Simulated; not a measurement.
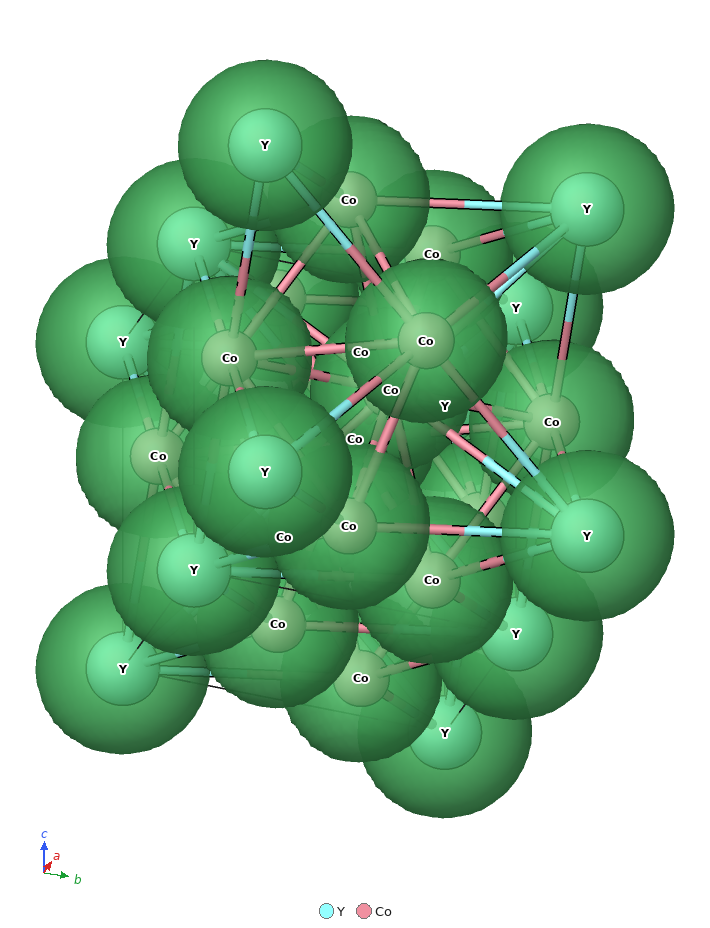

YCo$_{5}$. Isosurface of the valence electron density at 0.5 e/Å³ (green), seen at an oblique angle. Sticks mark near contacts.

Space group P6/mmm; computed pressure about −16 GPa in this cell; computed without spin polarisation; Hubbard U of 1 eV on Co d only.

These are results of an electronic-structure code, DFT PBEsol+U, scalar-relativistic, plane waves, PAW, not measurements.

In a PAW calculation such maps are meaningful between the atoms, not at the nuclei.

```
CELL_PARAMETERS angstrom
4.94500 0.00000 0.00000
-2.47250 4.28250 0.00000
0.00000 0.00000 3.96800
ATOMIC_POSITIONS crystal
Y 0.00000 0.00000 0.00000
Co 0.33333 0.66667 0.00000
Co 0.66667 0.33333 0.00000
Co 0.50000 0.00000 0.50000
Co 0.50000 0.50000 0.50000
Co 0.00000 0.50000 0.50000
```

How is the density connected at this value?

Answer. At this value the density breaks into separate islands; it holds about 85 % of the electrons treated as valence (semicore included). It bridges none of the near contacts. It is pinched off along the shortest Co–Co (2.44 Å), Y–Co (2.85 Å) and Y–Co (3.17 Å) contacts. On the grid the lowest density along these lines, outside the cores, is 0.37 e/Å³ (Co–Co, 2.44 Å), 0.2 e/Å³ (Y–Co, 2.85 Å) and 0.14 e/Å³ (Y–Co, 3.17 Å).

Run time: the PBEsol+U single point behind this (6 atoms in its input) took 50 s (wall time) on 2 threads of Arm Neoverse V1, with a peak memory of 1.2 GiB. Command: `dft run input.yaml --threads 2 --pin off --max-ram 6144MiB --backend cpu --events-out ev --progress --plain --runs-dir out`. The host was shared with other jobs. The program was a development build.
